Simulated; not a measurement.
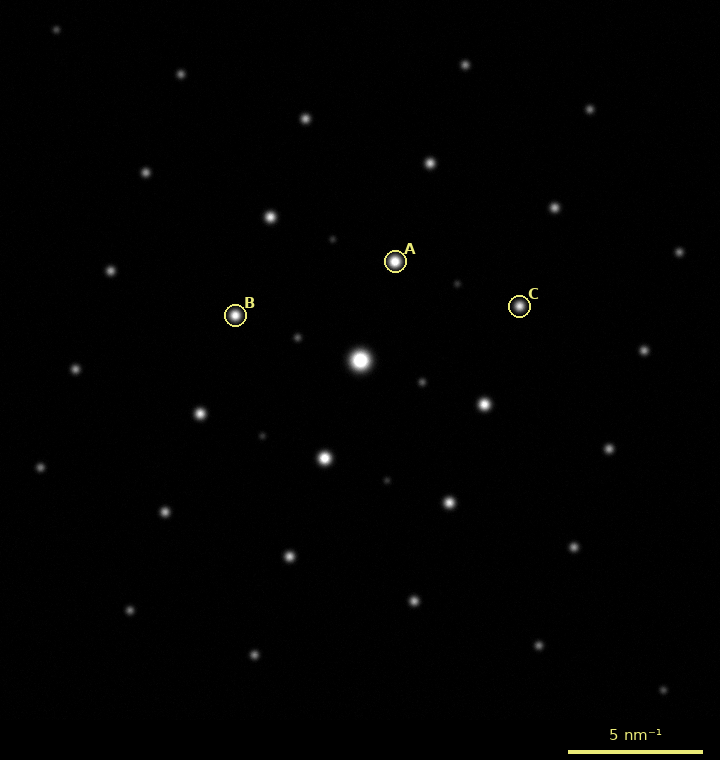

Kinematic zone-axis pattern, calculated for 100 keV electrons with B = 0.8 Å². The zone axis points towards the electron source and the pattern is seen from the source side.

Crystal: PrSb, space group P4/mmm (No. 123), a = 4.031 Å, c = 3.301 Å. Structure: coordinates from a relaxation with DFT PBEsol, scalar-relativistic, plane waves, PAW.

| atom | site | symmetry | x | y | z |
| --- | --- | --- | --- | --- | --- |
| Pr | 1a | 4/mmm | 0.0000 | 0.0000 | 0.0000 |
| Sb | 1d | 4/mmm | 0.5000 | 0.5000 | 0.5000 |

Spot A is indexed -1 0 1 and spot B 0 -2 0.

Question: Index the other marked spot.

Answer: C = A − B = -1 2 1 (d = 1.582 Å).

Question: Which zone axis is this?

Answer: The cross product of A and B is parallel to [101]; every spot obeys hu + kv + lw = 0.

Question: What are the spacings of A and B and the angle between them?

Answer: d(A) = 2.554 Å, d(B) = 2.016 Å, and the angle is 90.0°.

The PBEsol cell relaxation behind this (2 atoms in its input) took 27 s of wall time on 4 threads of Arm Neoverse N1, with a peak memory of 0.53 GiB. The host was shared, so the time is rough. The program was a development build.
